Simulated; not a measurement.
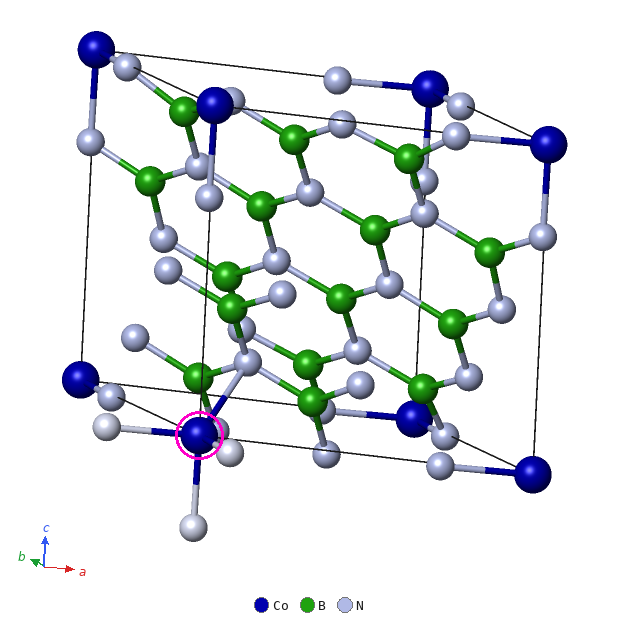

Ball-and-stick representation of a periodic structure, projected slightly off an axis. Atoms at the boundary of the simulation cell (the box) are drawn once for each face, edge or corner they touch. The neighbours of the ringed atom that lie outside the box are added in fainter colours.

A stick is drawn for B–N up to 1.80 Å, Co–N up to 2.56 Å (cut-off distances).

The composition is CoB15N16.

What is B bonded to?

Three N in a trigonal planar arrangement.

Look at the ringed atom: what is it and what does it bond to?

It is the only cobalt atom in the cell, bonded to four N.

Is the bonded network molecular, chain-like, layered or three-dimensional?

The bonds build a three-dimensional framework.

Its origin is a structure listed in the Materials Project, repeated into a supercell with a point defect put in. The atoms were relaxed in a fixed cell with the program, DFT PBE+D3(BJ), scalar-relativistic, plane waves, PAW.

Time and hardware: the PBE+D3(BJ) relaxation behind this (32 atoms in its input) took 23 s on 4 threads of Arm Neoverse V2, with a peak memory of 0.95 GiB. The host was shared with other jobs. The program was a development build.
